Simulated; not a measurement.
```cif
data_structure
_symmetry_space_group_name_H-M 'P 1'
_symmetry_Int_Tables_number 1
_cell_length_a 6.6775
_cell_length_b 6.6775
_cell_length_c 10.1946
_cell_angle_alpha 109.117
_cell_angle_beta 109.117
_cell_angle_gamma 90.000
_cell_volume 402.87
loop_
_atom_site_label
_atom_site_type_symbol
_atom_site_fract_x
_atom_site_fract_y
_atom_site_fract_z
_atom_site_occupancy
Zr1 Zr 0.99840 0.99642 0.98786 1
Zr2 Zr 0.33507 0.33679 0.67976 1
Zr3 Zr 0.66845 0.66557 0.33382 1
Zr4 Zr 0.25289 0.74577 0.50654 1
Zr5 Zr 0.59146 0.08039 0.16105 1
Zr6 Zr 0.91469 0.41793 0.83395 1
Ir1 Ir 0.18354 0.15660 0.33462 1
Si1 Si 0.50175 0.50191 0.00342 1
Si2 Si 0.83111 0.83165 0.66417 1
Si3 Si 0.74948 0.25029 0.50175 1
Si4 Si 0.08325 0.58331 0.16565 1
Si5 Si 0.42136 0.91377 0.83376 1
O1 O 0.88952 0.07571 0.78308 1
O2 O 0.21696 0.42175 0.48421 1
O3 O 0.56284 0.74469 0.12263 1
O4 O 0.98969 0.31091 0.62727 1
O5 O 0.32641 0.64288 0.28919 1
O6 O 0.66249 0.97176 0.95091 1
O7 O 0.62064 0.30909 0.61895 1
O8 O 0.96167 0.64191 0.28774 1
O9 O 0.29354 0.97008 0.94764 1
O10 O 0.22460 0.05044 0.48655 1
O11 O 0.56106 0.37709 0.12160 1
O12 O 0.89063 0.70708 0.78336 1
O13 O 0.58846 0.77084 0.54459 1
O14 O 0.91565 0.10886 0.18423 1
O15 O 0.25758 0.44349 0.88464 1
O16 O 0.69180 0.00702 0.37853 1
O17 O 0.02393 0.34196 0.04161 1
O18 O 0.36404 0.67255 0.71715 1
O19 O 0.69218 0.37152 0.37941 1
O20 O 0.02373 0.70901 0.04652 1
O21 O 0.36499 0.04068 0.71918 1
O22 O 0.28628 0.10005 0.18085 1
O23 O 0.62600 0.44201 0.88405 1
O24 O 0.95618 0.77268 0.54623 1
```

Spin-polarised.

All numbers below come from DFT PBE, scalar-relativistic, plane waves, PAW.

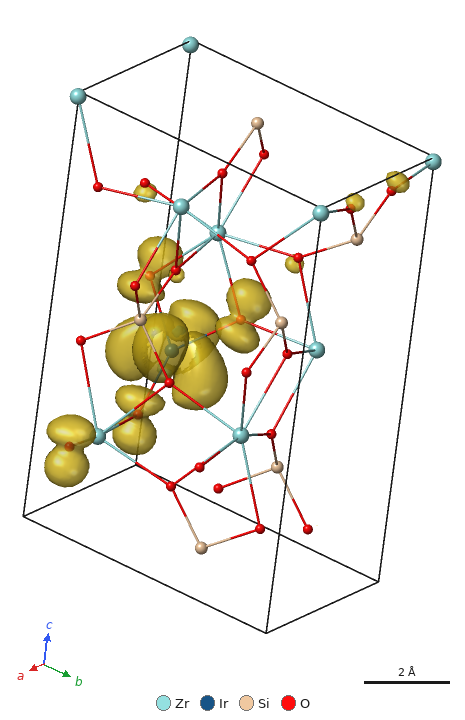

Zr6Si5IrO24 (cell with a defect). Isosurfaces of the magnetisation density (up minus down) at +0.015 (yellow) and −0.015 e/Å³ (cyan), seen slightly off an axis. Sticks mark near contacts.

In a PAW calculation such maps are meaningful between the atoms, not at the nuclei.

Q: Which atoms carry the moments, and with what signs?

A: The largest spin moments sit on Ir: +0.4 μB in one cell of 36 atoms, with smaller moments on other sites: O (up to +0.06 μB): with much of the spin spread outside that site. The cell of the calculation (36 atoms) carries 1.0 μB of net spin moment.

Cost: the PBE relaxation behind this (36 atoms in its input) needed 5.1 min of wall time on 4 threads of Intel Xeon at 2.5 GHz (Skylake/Cascade Lake), with a peak memory of 2.2 GiB. Launch command: `dft run input.yaml --threads 4 --pin off --max-ram 10240MiB --backend cpu --events-out ev --progress --plain --runs-dir out`. The host was shared, and the program was a development build.
